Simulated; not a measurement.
Consider GaN.

The calculation's input:

```
crystal:
  lattice:
    - [-3.2185392732, 0.0, 0.0]
    - [0.0, 0.0, -5.2433778863]
    - [1.0e-10, -5.5746735474, 0.0]
  atoms:
    - { symbol: Ga, position: [0.5, 0.0018867091, 0.1747084026] }
    - { symbol: Ga, position: [0.0, -0.0046657189, 0.6586282602] }
    - { symbol: Ga, position: [0.0, 0.4953342811, 0.3413717398] }
    - { symbol: Ga, position: [0.5, 0.5018867091, 0.8252915974] }
    - { symbol: "N", position: [0.5, 0.6339289427, 0.1680363519] }
    - { symbol: "N", position: [0.0, 0.6367726175, 0.6653180834] }
    - { symbol: "N", position: [0.0, 0.1367726175, 0.3346819166] }
    - { symbol: "N", position: [0.5, 0.1339289427, 0.8319636481] }
basis:
  ecutwfc: 520.0
kpoints:
  mp_grid: { grid: [8, 6, 6] }
hamiltonian:
  xc: pbe
  pseudopotentials: { kind: paw, paw: { folder: soft_1 } }
scf:
  occupations: { method: gaussian, width: 0.05 }
output:
  forces: true
  stress: true
  eigenvalues: true
  write_density: true
  write_potential: true
  elf: true
  volumetric_format: npy
```

Command:

```sh
dft run input.yaml --threads 4 --pin off --max-ram 8192MiB --backend cpu --events-out ev --progress --plain --runs-dir out
```

Below, planes, directions and counts refer to the conventional cell (a = 3.22 Å, b = 5.57 Å, c = 5.24 Å, α = 90.00°, β = 90.00°, γ = 90.00°).

Space group Pmc2₁; not relaxed (largest force 1.7 eV/Å); PAW files of the earlier set (soft_1).

All numbers below come from DFT PBE, scalar-relativistic, plane waves, PAW.

> Predict the valence pseudo-density and electron localisation function between the atoms.

Ga–N (1.93 Å): the density is about 0.77 e/Å³ at the midpoint; the ELF peaks at about 0.85 in the valence shell of N, 0.7 Å from its nucleus, and is about 0.50 at the midpoint.
Ga–N (2.03 Å): ρ at the midpoint is about 0.63 e/Å³; the ELF peaks at about 0.85 in the valence shell of N, 0.7 Å from its nucleus, and is about 0.45 at the midpoint.

> Does the calculation give a band gap?

It is gapped, with a Kohn–Sham gap of 1.6 eV on the k-point mesh, an upper bound to the gap of this method.

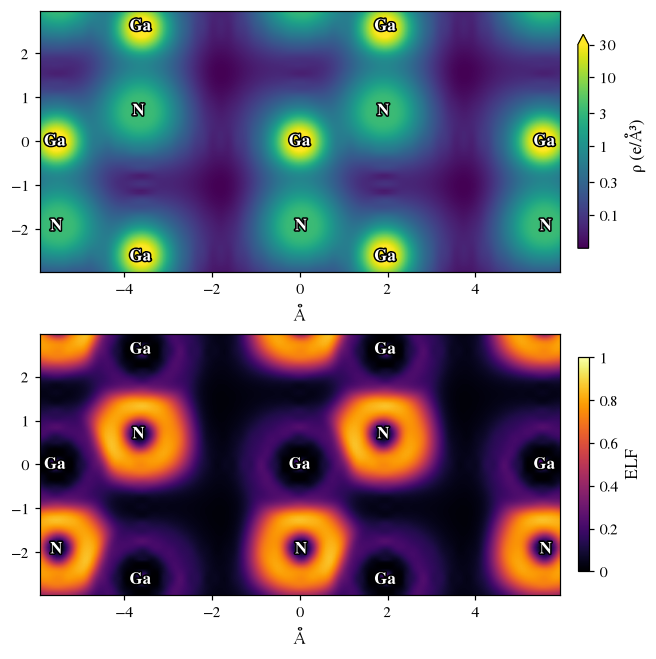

Computed valence pseudo-density and electron localisation function on the (100) plane of the conventional cell, in this order. 

Timing: a run of the PBE single point behind this (8 atoms in its input) took 16 s of wall time on 4 threads of Intel Xeon Platinum 8488C (Sapphire Rapids), with a peak memory of 0.69 GiB. The host was shared, and the program was a development build.
